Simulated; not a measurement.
System: wurtzite MgO, space group P6_3mc, 4 atoms in the cell; a = 3.308 Å, c = 4.983 Å (hexagonal axes). The screening parameter of a hybrid of HSE form with 25 % short-range exact exchange is varied; a larger ω cuts the exact exchange off at shorter range. The program; built-in PAW, no spin polarisation, no spin-orbit coupling, 5×5×3 k mesh, 420 eV cutoff, Fermi-Dirac smearing of 0.05 eV.

At ω = 0.3 Å⁻¹ the lowest conduction level lies 4.84 eV (Γ) above the valence top at Γ.

### How does this level move from ω = 0.1 Å⁻¹ to ω = 0.6 Å⁻¹?

Γ falls by 1.13 eV.

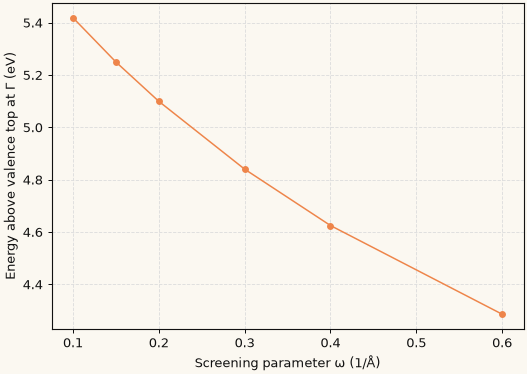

Lowest conduction level at Γ, counted from the valence-band top at Γ.

| screening | Γ (eV) |
| --- | --- |
| ω = 0.1 Å⁻¹ | 5.42 |
| ω = 0.15 Å⁻¹ | 5.25 |
| ω = 0.2 Å⁻¹ | 5.10 |
| ω = 0.3 Å⁻¹ | 4.84 |
| ω = 0.4 Å⁻¹ | 4.63 |
| ω = 0.6 Å⁻¹ | 4.29 |

The k mesh is coarse, so the values aren't converged, least of all with exact exchange. The PAW data sets were made with another functional. The usual form of MgO is rocksalt.

Time and hardware: 6 timed runs behind this (inputs of 4 atoms) needed 7.5 to 16 s of wall time each (median 7.6 s), on 2 threads of Arm Neoverse V2 or Intel Xeon at 2.7 GHz. The hosts were shared, so the times are rough. The program was a development build.
